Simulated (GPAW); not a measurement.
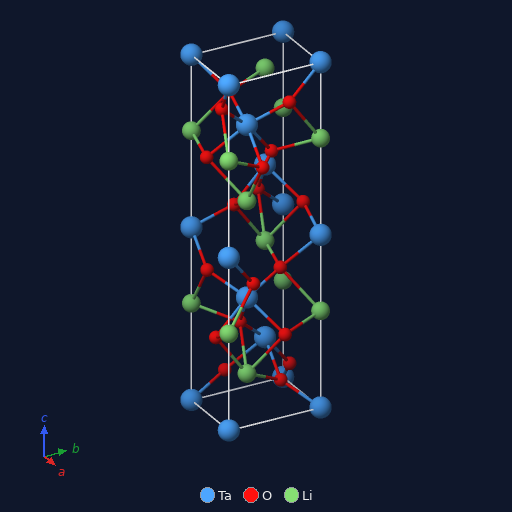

System: LiTaO₃, space group R3c (No. 161). The picture shows the conventional cell.

Input of the run:
```
from ase import Atoms
from ase.eos import EquationOfState
from ase.io import Trajectory
from ase.units import GPa
from gpaw import GPAW, PW

atoms = Atoms(['Ta', 'Ta', 'O', 'O', 'O', 'O', 'O', 'O', 'Li', 'Li'],
              cell=[[2.577, 1.4878316437, 4.5943333333],
                    [-2.577, 1.4878316437, 4.5943333333],
                    [0.0, -2.9756632874, 4.5943333333]],
              scaled_positions=[[0.4991, 0.4991, 0.4991],
                                [0.9991, 0.9991, 0.9991],
                                [0.1363, 0.77357, 0.38073],
                                [0.77357, 0.38073, 0.1363],
                                [0.38073, 0.1363, 0.77357],
                                [0.88073, 0.27357, 0.6363],
                                [0.6363, 0.88073, 0.27357],
                                [0.27357, 0.6363, 0.88073],
                                [0.2192, 0.2192, 0.2192],
                                [0.7192, 0.7192, 0.7192]],
              pbc=True)

traj = Trajectory('eos.traj', 'w')
volumes, energies = [], []
for x in [0.94, 0.96, 0.98, 1.0, 1.02, 1.04, 1.06]:
    a = atoms.copy()
    a.set_cell(atoms.cell * x**(1 / 3), scale_atoms=True)
    calc = GPAW(mode=PW(800),
                xc='LDA',
                kpts={'size': (4, 4, 4), 'gamma': True},
                occupations={'name': 'fermi-dirac', 'width': 0.05},
                nbands=57,
                convergence={'density': 1e-05, 'energy': 1e-05},
                maxiter=150,
                txt=f'eos-{x:.2f}.txt')
    a.calc = calc
    energies.append(a.get_potential_energy(force_consistent=True))
    volumes.append(a.get_volume())
    p = -a.get_stress()[:3].mean() / GPa
    calc.write(f'eos-{x:.2f}.gpw')
    traj.write(a)
    print(f'{x:.2f} {volumes[-1]:10.4f} A^3 {energies[-1]:14.6f} eV {p:9.3f} GPa', flush=True)

v0, e0, B = EquationOfState(volumes, energies, eos='birchmurnaghan').fit()
print(f'V0 = {v0:.4f} A^3, E0 = {e0:.6f} eV, B0 = {B / GPa:.2f} GPa')
```

Run as:
```bash
OMP_NUM_THREADS=1 python run.py
```

How it was computed, with GPAW 26.7.0: PAW DFT in plane waves, on a grid or in atomic orbitals, no spin polarisation; energies at scaled volumes of the given cell, shape and fractions fixed, counted from the fit's minimum, third-order Birch-Murnaghan fit. Level: LDA.

- k mesh: 4×4×4
- occupations: Fermi–Dirac
- smearing width: 0.05 eV
- potentials: GPAW PAW data sets (gpaw data 1.2.1)
- wave cutoff: 800 eV
- program settings: basis pw

Describe the result: the energy and pressure against volume. The volume takes the values 9.94, 10.15, 10.36, 10.57, 10.78, 10.99, 11.20 Å³/atom.

A third-order Birch–Murnaghan fit gives V0 = 10.28 Å³/atom, B0 = 246 GPa and B′ = 4.3. The energy is 9.61 meV/atom at volume 9.94 Å³/atom and 54.29 meV/atom at 11.20 Å³/atom; the lowest computed point is at volume 10.36 Å³/atom (0.41 meV/atom). The pressure falls from 8.95 GPa at volume 9.94 Å³/atom to −17.68 GPa at 11.20 Å³/atom, and changes sign near 10.28 Å³/atom.

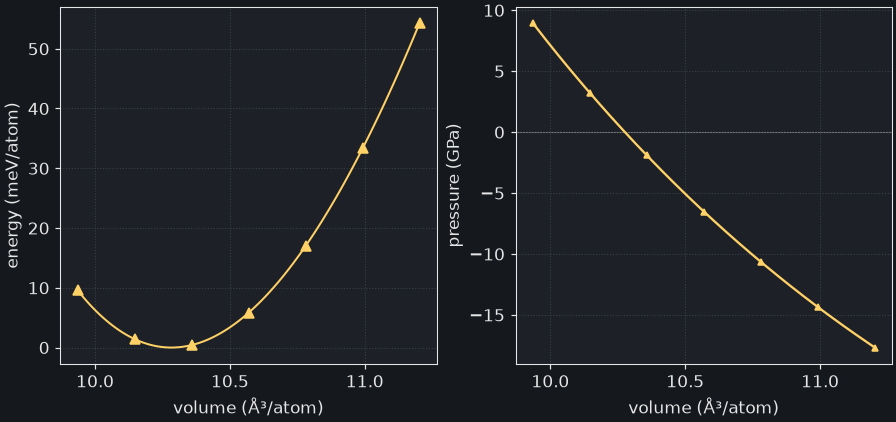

Caveats: the atomic fractions, and in a volume scan the shape, are frozen while scaling, which makes layered, chain and framework solids too stiff.

Run time: a run of the LDA equation of state behind this (10 atoms in its input) took 6.3 min (wall time) on one thread of Intel Xeon 6975P-C (Granite Rapids). The host was shared with other jobs.
